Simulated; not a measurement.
## Electronic structure of LiAl₄Ga₄N₈ (cell with a defect) in real space

Input

```
crystal:
  lattice:
    - [1.5861104019, -2.7472238026, 5.1427755772]
    - [1.5861104019, -2.7472238026, -5.1427755772]
    - [3.1722208039, 5.4944476051, 0.0]
  atoms:
    - { symbol: Al, position: [0.9996476939, 0.0003523061, 0.5] }
    - { symbol: Al, position: [0.4996476939, 0.5003523061, 0.5] }
    - { symbol: Al, position: [0.9996476939, 0.0003523061, 0.0] }
    - { symbol: Al, position: [0.4996476939, 0.5003523061, 0.0] }
    - { symbol: Ga, position: [0.9153021888, 0.4180311446, 0.3333333333] }
    - { symbol: Ga, position: [0.4153021888, 0.9180311446, 0.3333333333] }
    - { symbol: Ga, position: [0.9153021888, 0.4180311446, 0.8333333333] }
    - { symbol: Ga, position: [0.4153021888, 0.9180311446, 0.8333333333] }
    - { symbol: "N", position: [0.7224983811, 0.6108349522, 0.3333333333] }
    - { symbol: "N", position: [0.2224983811, 0.1108349522, 0.3333333333] }
    - { symbol: "N", position: [0.7224983811, 0.6108349522, 0.8333333333] }
    - { symbol: "N", position: [0.2224983811, 0.1108349522, 0.8333333333] }
    - { symbol: "N", position: [0.8140850745, 0.1859149255, 0.5] }
    - { symbol: "N", position: [0.3140850745, 0.6859149255, 0.5] }
    - { symbol: "N", position: [0.8140850745, 0.1859149255, 0.0] }
    - { symbol: "N", position: [0.3140850745, 0.6859149255, 0.0] }
    - { symbol: Li, position: [0.2306954863, 0.3700453945, 0.098154651], spin: 1.0 }
basis:
  ecutwfc: 420
  xc_grid: 2
kpoints:
  mp_grid: { grid: [2, 2, 2], shift: [0.5, 0.5, 0.5] }
hamiltonian:
  xc: pbe
scf:
  occupations: { method: gaussian, width: 0.02 }
output:
  forces: true
  stress: false
  eigenvalues: true
  populations: true
  write_density: true
  write_potential: true
  elf: true
  volumetric_format: npy
magnetization:
  spin_polarized: true
relax:
  adjacent_minimum: "off"
  f_tol: 0.02
  max_steps: 60
```

Command:

```sh
dft run input.yaml --threads 4 --pin off --max-ram 10240MiB --backend cpu --events-out ev --progress --plain --runs-dir out
```

The fields are those of the run's last geometry, not of the input's.

The program warned that a starting moment wasn't kept; spin-polarised, but the moments vanished.

Method: DFT PBE, scalar-relativistic, plane waves, PAW.

In a PAW calculation such maps are meaningful between the atoms, not at the nuclei.

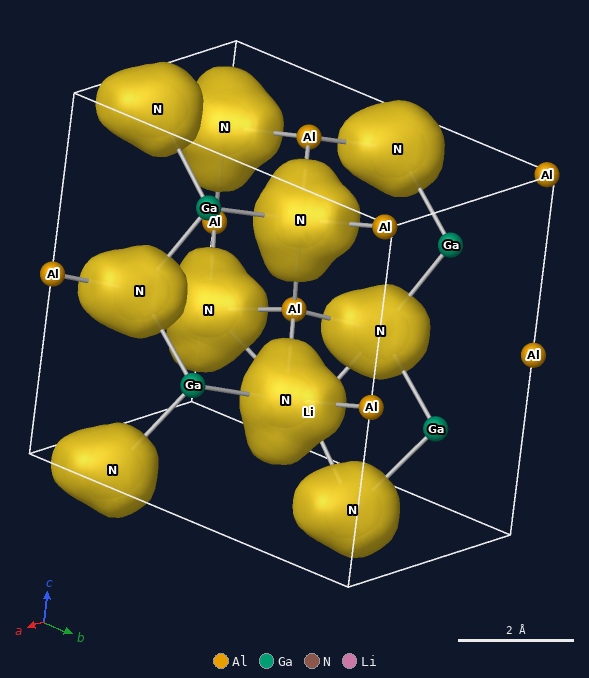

Figure 1. Isosurface of the electron localisation function at 0.75 (yellow), seen slightly off an axis. Only the valence region is drawn (cores and ρ < 0.01 e/Å³ removed). Sticks mark near contacts.

Q: Where are the electrons localised?

A: The surface consists of eight regions on N in which the atom's valence shell and bonds are merged, counted in one cell of 17 atoms. Any copies at cell faces, edges or corners count once. Along the contacts the grid gives the following. Al–N (1.86 Å): the ELF peaks at about 0.90 between the atoms (a shared but strongly polarised pair). Ga–N (1.90 Å): the ELF peaks at about 0.85 in the valence shell of N, 0.6 Å from its nucleus, and is about 0.50 at the midpoint.

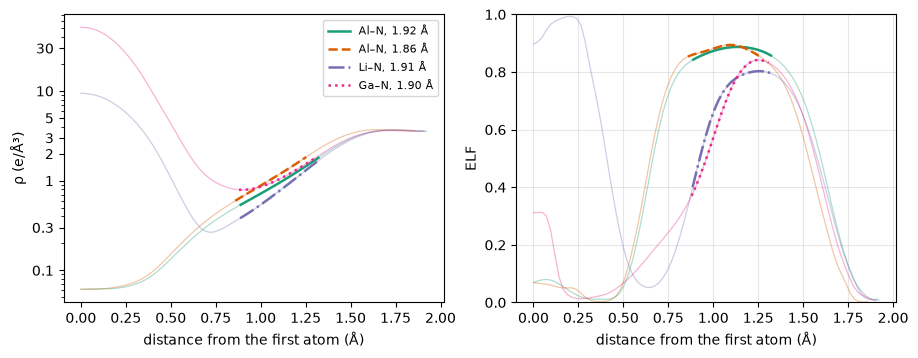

Figure 2. Valence charge density (pseudo) and electron localisation function along straight lines between neighbouring atoms. Thin, pale parts lie inside the atomic spheres.

Q: Compare the contacts.

A: Al–N (1.92 Å): the density is about 0.65 e/Å³ at the midpoint; the ELF peaks at about 0.90 between the atoms.
Al–N (1.86 Å): ρ at the midpoint is about 0.72 e/Å³; the ELF peaks at about 0.90 between the atoms: a polar covalent bond.
Li–N (1.91 Å): ρ at the midpoint is about 0.47 e/Å³; the ELF peaks at about 0.80 in the valence shell of N, 0.6 Å from its nucleus, and falls to about 0.05 next to Li (an ionic contact with no shared pair).
Ga–N (1.90 Å): ρ is about 0.81 e/Å³ halfway; the ELF peaks at about 0.85 in the valence shell of N, 0.6 Å from its nucleus, and is about 0.50 at the midpoint.

Run time: a run of the PBE relaxation behind this (17 atoms in its input) needed 37 s of wall time on 4 threads of Intel Xeon Platinum 8259CL (Skylake/Cascade Lake), with a peak memory of 0.69 GiB. The host was shared, so the time is rough. The program was a development build.
